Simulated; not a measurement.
**HRh: density, localisation and related maps**

Input

```
crystal:
  lattice:
    - [0.0, 2.0124788818, 2.0124788818]
    - [2.0124788818, 0.0, 2.0124788818]
    - [2.0124788818, 2.0124788818, 0.0]
  atoms:
    - { symbol: H, position: [0.5, 0.5, 0.5] }
    - { symbol: Rh, position: [0.0, 0.0, 0.0] }
basis:
  ecutwfc: 420
kpoints:
  mp_grid: { grid: [18, 18, 18] }
hamiltonian:
  xc: pbe
scf:
  occupations: { method: gaussian, width: 0.1 }
  lower_state_search: "off"
output:
  forces: true
  stress: true
  eigenvalues: true
  write_density: true
  write_potential: true
  elf: true
  volumetric_format: npy
relax:
  adjacent_minimum: "off"
  f_tol: 0.01
  max_steps: 60
  cell: { stress_tol: 0.05 }
```

Run with:

```sh
dft run input.yaml --threads 1 --pin off --max-ram 2560MiB --backend cpu --events-out ev --progress --plain --runs-dir out
```

Below, planes, directions and counts refer to the conventional cell (a = 4.04 Å, b = 4.04 Å, c = 4.04 Å, α = 90.00°, β = 90.00°, γ = 90.00°).

The fields are those of the relaxed geometry.

Space group Fm-3m; a cell that goes back to a database of computed crystals (as listed there, or changed since), not necessarily the ambient phase; computed without spin polarisation.

All numbers below come from an electronic-structure code, DFT PBE, scalar-relativistic, plane waves, PAW.

In a PAW calculation such maps are meaningful between the atoms, not at the nuclei.

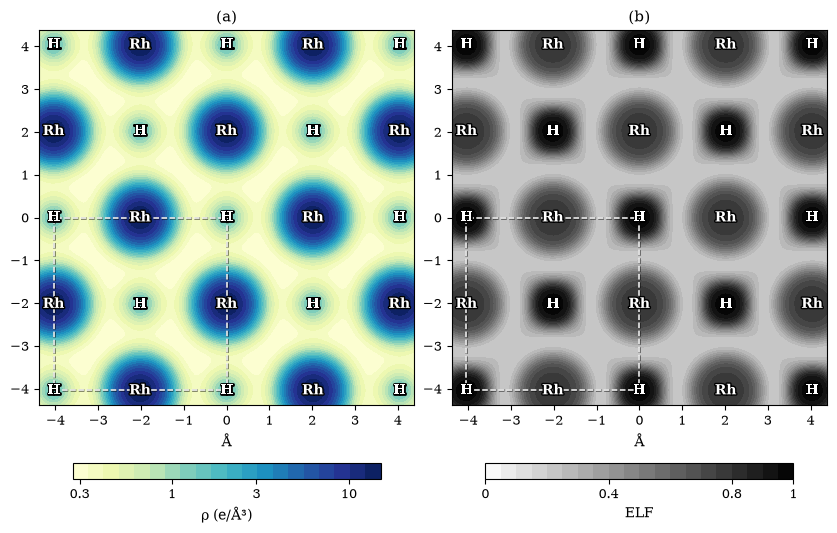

Figure 1. (a) valence electron density; (b) electron localisation function on the (010) plane of the conventional cell.

### Describe what can be read from this map.

The section cuts through H and Rh sites. Rh–H (2.02 Å): ρ at the midpoint is about 0.68 e/Å³; the ELF climbs to about 0.95 towards the hydrogen. Between the atoms the lowest density in this plane is 0.27 e/Å³. The features right at Rh lie inside the PAW spheres, where the map follows smoothed inner orbitals and isn't to be read closely.

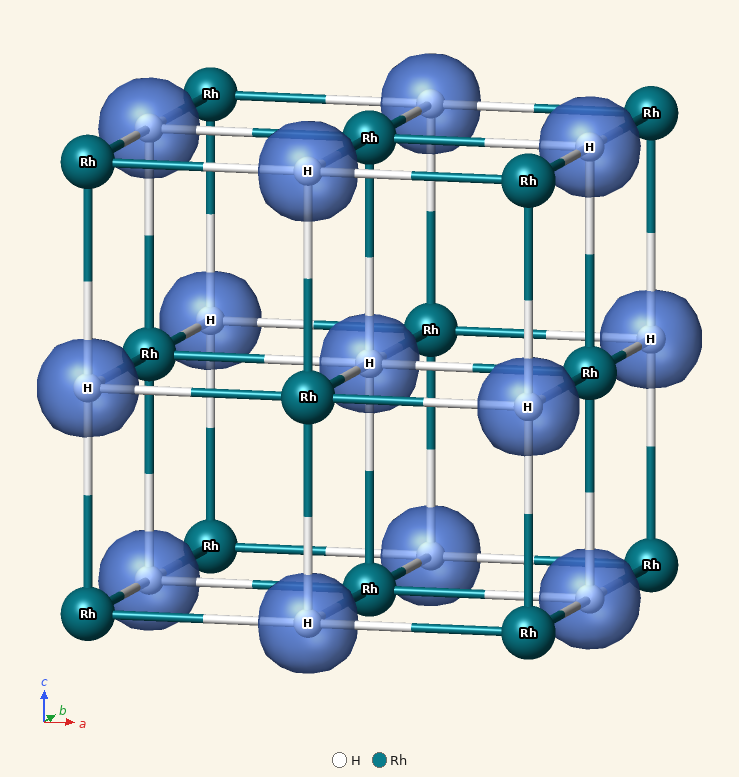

Figure 2. Isosurface of the electron localisation function at 0.75 (blue), seen slightly off an axis. Core shells and regions of very low density are left out. Sticks mark near contacts.

### What do the ELF domains correspond to?

The ELF exceeds this value in four regions around hydrogen nuclei, counted in one cell of 8 atoms. Regions shared between cells count once.

### Does the calculation give a band gap?

It is metallic or semimetallic at this level of theory: no gap opens.

Run time: the PBE cell relaxation behind this (2 atoms in its input) took 17 s (wall time) on one thread of Arm Neoverse V1, with a peak memory of 0.32 GiB. The host was shared, so the time is rough. The program was a development build.
